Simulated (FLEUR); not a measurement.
**Energy of Ni3Pt along an even scaling of the cell**

System: Ni3Pt (Pm-3m, 4 atoms in the cell).
Method: Kohn-Sham DFT of a periodic cell, LDA, all-electron, spin-polarised (FLEUR MaX-R8.1 (later development tree)).

The 5 runs differ only in the geometry, by an even scaling of the cell at fixed fractional positions. The structure derives from a Materials Project entry.

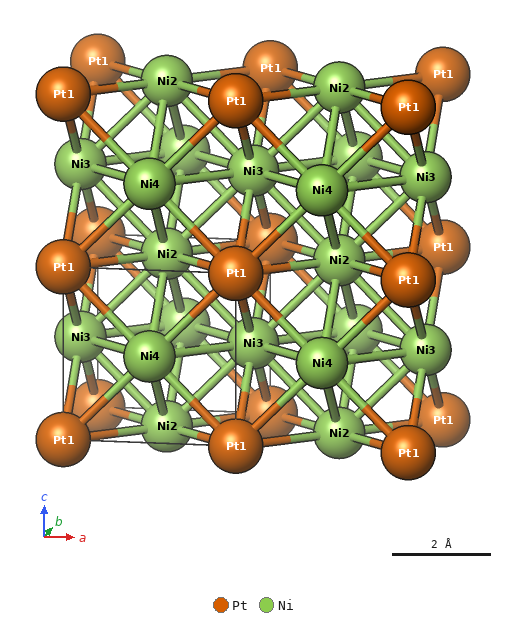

Figure 1. The structure of run 3 (ball-and-stick view of the cell of the calculation, repeated 2 × 1 × 2, seen slightly off an axis; atoms are numbered from 1 in the order of the input). An atom can appear more than once, as a periodic image.

**Input of run 3**
```
<?xml version="1.0" encoding="UTF-8" standalone="no"?>
<fleurInput fleurInputVersion="0.39">
   <comment>
      Ni3Pt                                                                                               
   </comment>
   <calculationSetup>
      <cutoffs Kmax="5.16" Gmax="16.0" GmaxXC="16.0" numbands="0"/>
      <scfLoop itmax="60" minDistance="0.00001" maxIterBroyd="15" imix="Anderson" alpha="0.05" precondParam="0.0" spinf="2.0" sdNocoIR="T"/>
      <coreElectrons ctail="T" frcor="F" kcrel="0" coretail_lmax="0"/>
      <xcFunctional name="vwn" relativisticCorrections="F"/>
      <magnetism jspins="2"/>
      <soc l_soc="F" theta="0.0" phi="0.0" spav="F"/>
      <expertModes spex="0" secvar="F"/>
      <geometryOptimization l_f="F" forcealpha="1.0" forcemix="BFGS" epsdisp="0.00001" epsforce="0.00001"/>
      <ldaU l_linMix="F" mixParam="0.05" spinf="1.0"/>
   </calculationSetup>
   <cell>
      <bzIntegration valenceElectrons="72.0" mode="hist" fermiSmearingEnergy="0.00183747">
         <kPointListSelection listName="default-1"/>
         <!-- k-points included here -->
         <xi:include xmlns:xi="http://www.w3.org/2001/XInclude" href="kpts.xml"> </xi:include>
      </bzIntegration>
      <!-- symmetry operations included here -->
      <xi:include xmlns:xi="http://www.w3.org/2001/XInclude" href="sym.xml"> </xi:include>
      <bulkLattice scale="1.0000000000">
         <bravaisMatrix>
            <row-1>    6.8494385534205611     0.0000000000000000     0.0000000000000000</row-1>
            <row-2>    0.0000000000000000     6.8494385534205611     0.0000000000000000</row-2>
            <row-3>    0.0000000000000000     0.0000000000000000     6.8494385534205611</row-3>
         </bravaisMatrix>
      </bulkLattice>
   </cell>
   <atomSpecies>
      <species name="Platinum (Pt)" element="Pt" atomicNumber="78">
         <mtSphere radius="2.45" gridPoints="837" logIncrement="0.016"/>
         <atomicCutoffs lmax="10" lnonsphr="10"/>
         <electronConfig flipSpins="F">
            <coreConfig>(1s1/2) (2s1/2) (2p1/2) (2p3/2) (3s1/2) (3p1/2) (3p3/2) (4s1/2) (3d3/2) (3d5/2) (4p1/2) (4p3/2) (4d3/2) (4d5/2) (4f5/2) (4f7/2)</coreConfig>
            <valenceConfig>(5s1/2) (5p1/2) (5p3/2) (6s1/2) (5d3/2) (5d5/2)</valenceConfig>
            <stateOccupation state="(6s1/2)" spinUp="0.500000" spinDown="0.500000"/>
            <stateOccupation state="(5d3/2)" spinUp="1.800000" spinDown="1.800000"/>
            <stateOccupation state="(5d5/2)" spinUp="2.700000" spinDown="2.700000"/>
         </electronConfig>
         <energyParameters s="6" p="6" d="5" f="5"/>
         <lo type="SCLO" l="0" n="5" eDeriv="0"/>
         <lo type="SCLO" l="1" n="5" eDeriv="0"/>
         <lo type="SCLO" l="1" n="5" eDeriv="1"/>
         <lo type="SCLO" l="2" n="5" eDeriv="2"/>
         <lo type="SCLO" l="3" n="5" eDeriv="2"/>
      </species>
      <species name="Nickel (Ni1.000" element="Ni" atomicNumber="28">
         <mtSphere radius="1.9" gridPoints="649" logIncrement="0.019"/>
         <atomicCutoffs lmax="8" lnonsphr="8"/>
         <electronConfig flipSpins="F">
            <coreConfig>(1s1/2) (2s1/2) (2p1/2) (2p3/2)</coreConfig>
            <valenceConfig>(3s1/2) (3p1/2) (3p3/2) (4s1/2) (3d3/2) (3d5/2)</valenceConfig>
            <stateOccupation state="(3d3/2)" spinUp="1.6" spinDown="1.6"/>
            <stateOccupation state="(3d5/2)" spinUp="2.9" spinDown="1.9"/>
         </electronConfig>
         <energyParameters s="4" p="4" d="3" f="4"/>
         <lo type="SCLO" l="0" n="3" eDeriv="0"/>
         <lo type="SCLO" l="1" n="3" eDeriv="0"/>
         <lo type="SCLO" l="1" n="3" eDeriv="1"/>
         <lo type="SCLO" l="2" n="3" eDeriv="2"/>
         <lo type="SCLO" l="3" n="4" eDeriv="2"/>
      </species>
   </atomSpecies>
   <atomGroups>
      <atomGroup species="Platinum (Pt)">
         <relPos label="                   1">.0000000000 .0000000000 .0000000000</relPos>
         <force calculate="T" relaxXYZ="TTT"/>
      </atomGroup>
      <atomGroup species="Nickel (Ni1.000">
         <relPos label="                   2">1.000/2.000 1.000/2.000 .0000000000</relPos>
         <relPos label="                   3">.0000000000 1.000/2.000 1.000/2.000</relPos>
         <relPos label="                   4">1.000/2.000 .0000000000 1.000/2.000</relPos>
         <force calculate="T" relaxXYZ="TTT"/>
      </atomGroup>
   </atomGroups>
   <output dos="F" band="F" slice="F">
      <checks vchk="F" cdinf="F"/>
      <bandDOS minEnergy="-.5*Htr" maxEnergy="0.5*Htr" sigma="0.015" storeEVData="T"/>
      <vacuumDOS vacdos="F" integ="F" star="F" nstars="0" locx1="0.0" locy1="0.0" locx2="0.0" locy2="0.0" nstm="0" tworkf="0.0"/>
      <unfoldingBand unfoldBand="F" supercellX="1" supercellY="1" supercellZ="1"/>
      <plotting iplot="0" polar="F">
         <plot TwoD="T" vec1="  1.0  0.0  0.0" vec2="  0.0  1.0  0.0" vec3="  0.0  0.0  1.0" zero="  0.0  0.0  0.0" file="plot"/>
      </plotting>
      <chargeDensitySlicing numkpt="0" minEigenval="0.0" maxEigenval="0.0" nnne="0" pallst="F"/>
      <specialOutput eonly="F"/>
      <moessbauerParams electricFieldGradient="T" isomerShift="T" coreHyperfine="T" valenceHyperfine="T"/>
      <magneticCircularDichroism mcd="F" energyLo="-10.0" energyUp="0.0"/>
   </output>
  <!-- We include the file relax.xml here to enable relaxations (see documentation) -->
  <xi:include xmlns:xi="http://www.w3.org/2001/XInclude" href="relax.xml"> <xi:fallback/> </xi:include>
</fleurInput>
```

Command:
```bash
inpgen -f crystal.txt -profile fastHighL; fleur_MPI
```

Run 4 has the same physical settings and fractional positions; its lattice vectors (Å) are:
```
   3.672264    0.000000    0.000000
   0.000000    3.672264    0.000000
   0.000000    0.000000    3.672264
```

**Results, with one run withheld**

```tsv
run	volume per atom (Å³)	free energy per atom, from the lowest run given (meV)
1	11.190	0.00
2	11.428	0.51
3	11.904	23.54
4	12.381	?
5	12.619	101.95
```

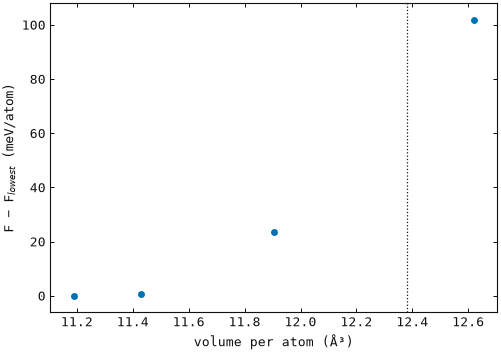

Figure 2. Free energy per atom of the runs given; the dotted line marks run 4.

What should run 4 give?

A quadratic polynomial in V^(−2/3) (the Birch–Murnaghan form), fitted to the 4 runs given, misses them by at most 0.08 meV per atom. With x = V^(−2/3) − 0.19332 Å⁻², it reads F = 14.058 − 5480.4 x + 5.0758e+05 x² (meV per atom). At run 4 it gives 70.75 meV per atom, and the run itself gives 71.00. The fit has its minimum at 11.289 Å³ per atom, where V d²F/dV² gives 253 GPa: the bulk modulus at this level, since symmetry fixes the shape and the positions.

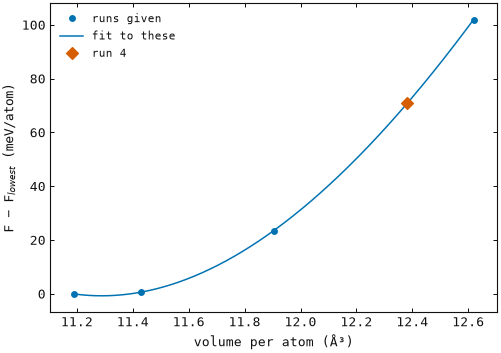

Figure 3. The fit and the withheld run.

**Output (run 4)**
```
Welcome to FLEUR        (www.flapw.de)
      MaX-Release 8.1          (www.max-centre.eu)

 ========== k-point set info ==========
 Selected k-point list: default-1
 k-point list type: mesh
 7 x 7 x 7
 Number of k points: 20

 ------------Calculation Setup---------------------------
 Number of MPI-tasks      :            1
 Number of PE/node        :            1
 Number of OMP-threads    :            1
 Most efficient MPI parallelization for:
           1           2           4           5          10          20
 Additional eigenvalue parallelization possible
 Number of basis functions:          927
 Approximate size of matrices (H+S) per k-point:         0.013 GB
 --------------------------------------------------------

 Iteration:     1   Distance:      44.00597401 me/bohr^3

 Iteration:     2   Distance:      19.81796312 me/bohr^3

 Iteration:     3   Distance:      10.91596433 me/bohr^3

 Iteration:     4   Distance:       9.05879877 me/bohr^3

 Iteration:     5   Distance:       4.99145785 me/bohr^3

 Iteration:     6   Distance:       2.64742377 me/bohr^3

 Iteration:     7   Distance:       1.76720052 me/bohr^3

 Iteration:     8   Distance:       1.28659963 me/bohr^3

 Iteration:     9   Distance:       1.23796739 me/bohr^3

 Iteration:    10   Distance:       0.88509248 me/bohr^3

 Iteration:    11   Distance:       0.60911586 me/bohr^3

 Iteration:    12   Distance:       0.42503982 me/bohr^3

 Iteration:    13   Distance:       0.16974186 me/bohr^3

 Iteration:    14   Distance:       0.10019207 me/bohr^3

 Iteration:    15   Distance:       0.05299698 me/bohr^3

 Iteration:    16   Distance:       0.04252244 me/bohr^3

 Iteration:    17   Distance:       0.04183609 me/bohr^3

 Iteration:    18   Distance:       0.02654946 me/bohr^3

 Iteration:    19   Distance:       0.00791517 me/bohr^3

 Iteration:    20   Distance:       0.00572376 me/bohr^3

 Iteration:    21   Distance:       0.00273246 me/bohr^3

 Iteration:    22   Distance:       0.00083614 me/bohr^3

 Iteration:    23   Distance:       0.00078359 me/bohr^3

 Iteration:    24   Distance:       0.00023908 me/bohr^3

 Iteration:    25   Distance:       0.00015760 me/bohr^3

 Iteration:    26   Distance:       0.00005772 me/bohr^3

 Iteration:    27   Distance:       0.00006072 me/bohr^3

 Iteration:    28   Distance:       0.00001747 me/bohr^3

 Iteration:    29   Distance:       0.00000171 me/bohr^3

 ********************************************************************
 Run finished successfully
 Stop message:
   all done
 ********************************************************************
```

Notes: Spin–orbit coupling is left out, which matters for Pt.

Run times: 5 timed runs behind this (LDA equation of state; inputs of 4 atoms) took 6.4 to 8.3 min of wall time each (median 6.6 min), on one thread of Arm Neoverse V1. The hosts were shared, so the times are rough.
